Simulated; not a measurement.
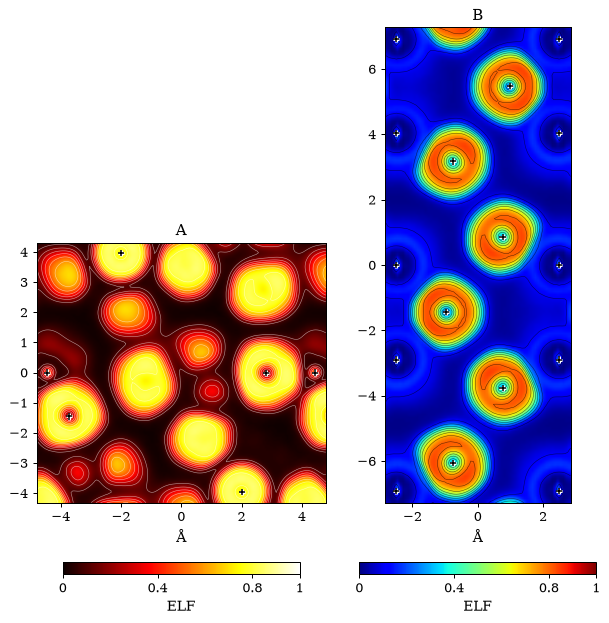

The electron localisation function of 2 systems, each on a plane through atoms (crosses mark nuclei in the plane).

Theory: DFT, r2SCAN, plane waves, PAW.

System 1: HfSiO4, the (111) plane of the conventional cell. Space group I4₁/amd; a cell that goes back to a database of computed crystals (as listed there, or changed since), not necessarily the ambient phase; started from the database structure prototype, which need not be the ambient phase.

System 2: Ga2O3, the (100) plane of the conventional cell. Space group R-3c; a cell that goes back to a database of computed crystals (as listed there, or changed since), not necessarily the ambient phase; started from the database structure prototype, which need not be the ambient phase; changed on purpose from its base cell (uniaxial z strain +3.0%); computed pressure about −6 GPa in this cell.

```cif
data_structure
_symmetry_space_group_name_H-M 'P 1'
_symmetry_Int_Tables_number 1
_cell_length_a 4.9845
_cell_length_b 4.9845
_cell_length_c 13.8452
_cell_angle_alpha 90.000
_cell_angle_beta 90.000
_cell_angle_gamma 120.000
_cell_volume 297.90
loop_
_atom_site_label
_atom_site_type_symbol
_atom_site_fract_x
_atom_site_fract_y
_atom_site_fract_z
_atom_site_occupancy
Ga1 Ga 0.33333 0.66667 0.02107 1
Ga2 Ga 0.00000 0.00000 0.35441 1
Ga3 Ga 0.66667 0.33333 0.68774 1
Ga4 Ga 0.00000 0.00000 0.14559 1
Ga5 Ga 0.66667 0.33333 0.47893 1
Ga6 Ga 0.33333 0.66667 0.81226 1
Ga7 Ga 0.33333 0.66667 0.31226 1
Ga8 Ga 0.00000 0.00000 0.64559 1
Ga9 Ga 0.66667 0.33333 0.97893 1
Ga10 Ga 0.66667 0.33333 0.18774 1
Ga11 Ga 0.33333 0.66667 0.52107 1
Ga12 Ga 0.00000 0.00000 0.85441 1
O1 O 0.00000 0.69591 0.25000 1
O2 O 0.66667 0.02924 0.58333 1
O3 O 0.33333 0.36257 0.91667 1
O4 O 0.69591 0.00000 0.25000 1
O5 O 0.36257 0.33333 0.58333 1
O6 O 0.02924 0.66667 0.91667 1
O7 O 0.30409 0.30409 0.25000 1
O8 O 0.97076 0.63743 0.58333 1
O9 O 0.63743 0.97076 0.91667 1
O10 O 0.66667 0.63743 0.08333 1
O11 O 0.33333 0.97076 0.41667 1
O12 O 0.00000 0.30409 0.75000 1
O13 O 0.36257 0.02924 0.08333 1
O14 O 0.02924 0.36257 0.41667 1
O15 O 0.69591 0.69591 0.75000 1
O16 O 0.97076 0.33333 0.08333 1
O17 O 0.63743 0.66667 0.41667 1
O18 O 0.30409 0.00000 0.75000 1
```

Which map belongs to which system?

Panel A is system 1, HfSiO4: the plane holds Hf, Si and O. Si–O (1.62 Å): the ELF peaks at about 0.85 between the atoms, as expected for a short, strongly polar bond. Panel B is system 2, Ga2O3: the plane holds Ga and O. Ga–O (1.94 Å): the ELF peaks at about 0.85 in the valence shell of O, 0.6 Å from its nucleus, and is about 0.35 at the midpoint.

Timing: of two timed runs behind this (r2SCAN single point; inputs of 10 to 12 atoms), the shorter took 10 s of wall time and the longer 22 s, on 2 threads of AMD EPYC 7R13 (Zen 3), plus one NVIDIA H100 GPU for one of the runs. The hosts were shared with other jobs. The program was a development build.
